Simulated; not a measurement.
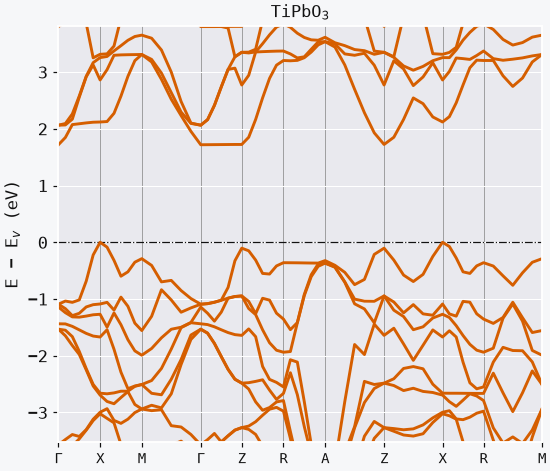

Band structure of TiPbO₃, space group P4mm, 5 atoms in the cell, a database entry, rescaled. Method: DFT with PBE, PAW plane waves, no spin polarisation, 7×7×6 k mesh, Fermi-Dirac smearing of 0.1 eV. Energies are counted from the top of the valence band. The path runs straight from each named point to the next. The path has few k points, so lines between them are rough.

A semiconductor. The gap along this path is 1.72 eV and indirect, from the valence-band top at X to the conduction-band bottom at Γ; the smallest direct gap is 1.83 eV, at Z. The top valence level at X is a single band, not degenerate (spin aside). The top valence band spans 1.1 eV and the lowest conduction band 1.8 eV. The direct gaps are 2.81 eV at Γ, 2.12 eV at X and 3.56 eV at R.

The atoms aren't at rest in this cell (largest force 0.5 eV/Å), so the relaxed material can differ. Spin-orbit coupling is left out, which matters for Pb.

The run behind this (5 atoms in its input) took 47 s (wall time) on one thread (processor not recorded). The program was a development build.
